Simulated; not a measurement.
**Run report: ZnSe, single-point calculation (part 2 of 2)**

The same run, continued: ZnSe (slab, 16 atoms in the cell); DFT PBE, scalar-relativistic, plane waves, PAW, no spin polarisation; cutoff 420 eV, 2×2×1 k-mesh, Gaussian smearing of 0.05 eV. The structure derives from an entry of the Crystallography Open Database. It belongs to a series of runs on one base structure; here: the slab at its places in the relaxed adsorbed structure.

Geometry of the input (Å; fractional positions):
```
8.1060  0.0000  0.0000
-4.0530  7.0200  0.0000
0.0000  0.0000  24.1244
Se 0.5000  0.0000  0.3316
Se 0.5000  0.5000  0.3316
Se 0.0000  0.0000  0.3316
Se -0.0000  0.5000  0.3316
Zn 0.1667  0.8333  0.3659
Zn 0.1667  0.3333  0.3659
Zn 0.6667  0.8333  0.3659
Zn 0.6667  0.3333  0.3659
Se 0.6763  0.8534  0.4804
Se 0.6756  0.3231  0.4804
Se 0.1659  0.8335  0.4757
Se 0.1468  0.3240  0.4808
Zn 0.3396  0.6608  0.4675
Zn 0.3391  0.1797  0.4670
Zn 0.8196  0.6601  0.4678
Zn 0.8334  0.1669  0.4242
```

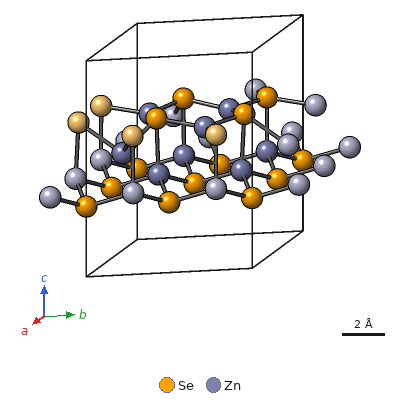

**Figure 1.** The structure (ball-and-stick view of the cell of the calculation, with the vacuum cut short, seen slightly off an axis; neighbours outside the cell are drawn fainter). An atom can appear more than once, as a periodic image.

Log, continued
```
--- Forces (eV/Å), atoms counted from 1 ---
  atom   1  Se     0.18710633     0.10747693     0.36574402
  atom   2  Se    -0.00270038    -0.00249076     0.44982487
  atom   3  Se    -0.18863594     0.11338092     0.36783475
  atom   4  Se     0.00223248    -0.22008784     0.36585515
  atom   5  Zn    -0.00124583    -0.00294277    -0.11866058
  atom   6  Zn     0.32294249     0.18997799    -0.47896359
  atom   7  Zn    -0.00075696    -0.37594003    -0.47907349
  atom   8  Zn    -0.32536987     0.18883089    -0.47836402
  atom   9  Se    -0.00004391    -0.01703165     0.03007832
  atom  10  Se    -0.00802486     0.01767810     0.02194838
  atom  11  Se     0.00740359     0.00039703    -0.02194163
  atom  12  Se     0.00715737     0.00520707     0.00119175
  atom  13  Zn    -0.02775881    -0.00157118    -0.00845860
  atom  14  Zn    -0.00542927    -0.01950867     0.00240334
  atom  15  Zn     0.02638804     0.00254863    -0.01614810
  atom  16  Zn     0.00673524     0.01407478    -0.00305340
  max |Σ_I F_I| component: 2.17e-4 eV/Å
--- Band table (eV) ---
  k-point 0: bands = ["-49.6744", "-49.6744", "-49.6629", "-49.6623", "-49.6569", "-49.6564", "-49.6543", "-49.6539", "-49.6310", "-49.6309", "-49.6306", "-49.6255", "-49.6245", "-49.6242", "-49.6220", "-49.6189", "-49.6170", "-49.6169", "-49.6114", "-49.6100", "-48.6686", "-48.6685", "-48.6670", "-48.6669", "-48.6658", "-48.6657", "-48.6331", "-48.6315", "-48.6307", "-48.6079", "-48.6061", "-48.6055", "-48.6036", "-48.6018", "-48.6012", "-48.4939", "-48.4938", "-48.4539", "-48.4537", "-48.4417", "-15.6244", "-15.0605", "-15.0227", "-15.0144", "-14.3622", "-13.8635", "-13.8623", "-13.7155", "-9.5553", "-9.5533", "-9.4923", "-9.4914", "-9.3955", "-9.3952", "-9.3501", "-9.3487", "-9.3463", "-9.3216", "-9.2892", "-9.2874", "-9.2859", "-9.2456", "-9.2270", "-9.2250", "-9.2189", "-9.1157", "-9.1149", "-9.0615", "-8.5736", "-8.5610", "-8.5606", "-8.4828", "-8.4815", "-8.4811", "-8.4543", "-8.4336", "-8.4333", "-8.3847", "-8.3736", "-8.3731", "-8.3186", "-8.3111", "-8.3099", "-8.2695", "-8.2428", "-8.2417", "-8.1740", "-8.1735", "-7.5841", "-7.4347", "-7.4328", "-6.7044", "-6.6093", "-6.6076", "-6.3491", "-4.7972", "-4.6504", "-4.6469", "-4.3117", "-4.3087", "-4.2593", "-3.3974", "-3.3957", "-3.3041", "-3.2882", "-3.2456", "-3.2444", "-3.0458", "-3.0430", "-3.0397", "-2.2160", "-2.2153", "-1.3841", "-0.9118", "-0.1456", "-0.1296", "0.0096", "0.6920", "0.7066", "1.1052", "1.1244", "1.1598", "1.5141", "2.1586", "2.5913", "2.9122", "2.9166", "3.1528", "3.2890", "3.2996", "3.4947", "3.8704", "4.0607", "4.0692", "4.2005"]
  k-point 1: bands = ["-49.6744", "-49.6744", "-49.6629", "-49.6623", "-49.6569", "-49.6564", "-49.6543", "-49.6539", "-49.6310", "-49.6309", "-49.6306", "-49.6255", "-49.6245", "-49.6242", "-49.6220", "-49.6189", "-49.6170", "-49.6169", "-49.6114", "-49.6100", "-48.6686", "-48.6685", "-48.6670", "-48.6669", "-48.6658", "-48.6657", "-48.6331", "-48.6315", "-48.6307", "-48.6079", "-48.6061", "-48.6055", "-48.6036", "-48.6018", "-48.6012", "-48.4939", "-48.4938", "-48.4539", "-48.4537", "-48.4417", "-15.3687", "-15.3291", "-15.0530", "-15.0211", "-14.1497", "-14.0799", "-13.8661", "-13.7467", "-9.5513", "-9.5091", "-9.5086", "-9.4542", "-9.4254", "-9.4126", "-9.3957", "-9.3826", "-9.3317", "-9.3249", "-9.3224", "-9.3007", "-9.2838", "-9.2557", "-9.2396", "-9.2301", "-9.2268", "-9.1539", "-9.0915", "-9.0858", "-8.6935", "-8.5405", "-8.5234", "-8.5190", "-8.4792", "-8.4631", "-8.4246", "-8.4141", "-8.4034", "-8.3832", "-8.3675", "-8.3532", "-8.3358", "-8.3322", "-8.3167", "-8.2840", "-8.2308", "-8.2227", "-8.1894", "-8.1708", "-7.1948", "-7.1719", "-6.5708", "-6.3384", "-6.3344", "-6.0933", "-5.8340", "-5.5726", "-5.5272", "-5.3422", "-4.4114", "-4.3771", "-4.2605", "-4.1786", "-4.1527", "-4.1337", "-4.0626", "-3.9449", "-3.0680", "-2.9483", "-2.9297", "-2.8393", "-2.7988", "-2.7517", "-0.4508", "0.2269", "0.5490", "0.7392", "0.8230", "1.1763", "1.4780", "1.5952", "1.8244", "1.9277", "2.2462", "2.8055", "2.8658", "3.1142", "3.1254", "3.2093", "3.4464", "3.6886", "3.7684", "3.8888", "3.9848", "4.0183", "4.1812"]
  k-point 2: bands = ["-49.6744", "-49.6744", "-49.6629", "-49.6623", "-49.6569", "-49.6564", "-49.6543", "-49.6539", "-49.6310", "-49.6309", "-49.6306", "-49.6255", "-49.6245", "-49.6242", "-49.6220", "-49.6189", "-49.6170", "-49.6169", "-49.6114", "-49.6100", "-48.6686", "-48.6685", "-48.6670", "-48.6669", "-48.6658", "-48.6657", "-48.6331", "-48.6315", "-48.6307", "-48.6079", "-48.6061", "-48.6055", "-48.6036", "-48.6018", "-48.6012", "-48.4939", "-48.4938", "-48.4539", "-48.4537", "-48.4417", "-15.3645", "-15.3350", "-15.0441", "-15.0282", "-14.1499", "-14.0795", "-13.8664", "-13.7466", "-9.5535", "-9.5081", "-9.5057", "-9.4565", "-9.4240", "-9.4115", "-9.3948", "-9.3838", "-9.3311", "-9.3277", "-9.3220", "-9.2996", "-9.2863", "-9.2589", "-9.2389", "-9.2292", "-9.2246", "-9.1537", "-9.0922", "-9.0855", "-8.6940", "-8.5408", "-8.5234", "-8.5188", "-8.4775", "-8.4634", "-8.4240", "-8.4155", "-8.4027", "-8.3850", "-8.3671", "-8.3528", "-8.3346", "-8.3334", "-8.3156", "-8.2839", "-8.2309", "-8.2227", "-8.1899", "-8.1713", "-7.1995", "-7.1683", "-6.5694", "-6.3368", "-6.3302", "-6.1029", "-5.8235", "-5.5720", "-5.5320", "-5.3402", "-4.4090", "-4.3843", "-4.2595", "-4.1817", "-4.1525", "-4.1339", "-4.0570", "-3.9452", "-3.0681", "-2.9481", "-2.9302", "-2.8413", "-2.7981", "-2.7512", "-0.4569", "0.2228", "0.5598", "0.7233", "0.8321", "1.1761", "1.4918", "1.5849", "1.8080", "1.9243", "2.2700", "2.8099", "2.8680", "3.1140", "3.1154", "3.2095", "3.4505", "3.6944", "3.7699", "3.8828", "3.9771", "4.0192", "4.1824"]
  k-point 3: bands = ["-49.6744", "-49.6744", "-49.6629", "-49.6623", "-49.6569", "-49.6564", "-49.6543", "-49.6539", "-49.6310", "-49.6309", "-49.6306", "-49.6255", "-49.6245", "-49.6242", "-49.6220", "-49.6189", "-49.6170", "-49.6169", "-49.6114", "-49.6100", "-48.6686", "-48.6685", "-48.6670", "-48.6669", "-48.6658", "-48.6657", "-48.6331", "-48.6315", "-48.6307", "-48.6079", "-48.6061", "-48.6055", "-48.6036", "-48.6018", "-48.6012", "-48.4939", "-48.4938", "-48.4539", "-48.4537", "-48.4417", "-15.3659", "-15.3328", "-15.0483", "-15.0250", "-14.1490", "-14.0810", "-13.8654", "-13.7470", "-9.5521", "-9.5087", "-9.5072", "-9.4549", "-9.4248", "-9.4124", "-9.3953", "-9.3831", "-9.3315", "-9.3265", "-9.3220", "-9.3001", "-9.2850", "-9.2577", "-9.2395", "-9.2295", "-9.2254", "-9.1537", "-9.0917", "-9.0856", "-8.6935", "-8.5408", "-8.5234", "-8.5191", "-8.4786", "-8.4632", "-8.4247", "-8.4141", "-8.4033", "-8.3832", "-8.3674", "-8.3531", "-8.3357", "-8.3323", "-8.3167", "-8.2838", "-8.2310", "-8.2226", "-8.1894", "-8.1712", "-7.1981", "-7.1698", "-6.5687", "-6.3357", "-6.3342", "-6.0969", "-5.8309", "-5.5711", "-5.5307", "-5.3419", "-4.4107", "-4.3851", "-4.2588", "-4.1780", "-4.1515", "-4.1342", "-4.0590", "-3.9446", "-3.0687", "-2.9489", "-2.9281", "-2.8390", "-2.7979", "-2.7526", "-0.4556", "0.2247", "0.5551", "0.7296", "0.8267", "1.1701", "1.4819", "1.5941", "1.8281", "1.9273", "2.2587", "2.8089", "2.8657", "3.1166", "3.1228", "3.2057", "3.4475", "3.6866", "3.7687", "3.8868", "3.9812", "4.0178", "4.1808"]
```

Key numbers

| quantity | value |
| --- | --- |
| outcome | converged |
| electrons treated | 224 |
| free energy | −70312.4432 eV |
| vacuum level above the Fermi level, top face | 4.45 eV |
| vacuum level above the Fermi level, bottom face | 5.76 eV |
| Fermi energy | −1.799 eV |
| gap on the k-point mesh | 0.83 eV |
| work function (upper face) | 4.45 eV |
| largest force (length of the vector) | 0.609 eV/Å |
| hardware | 4 threads of Intel Xeon (Granite Rapids), 32 GiB of memory available, shared host |
| wall time | 7.8 s (CPU time 29 s) |
| peak memory | 3.6 GiB |
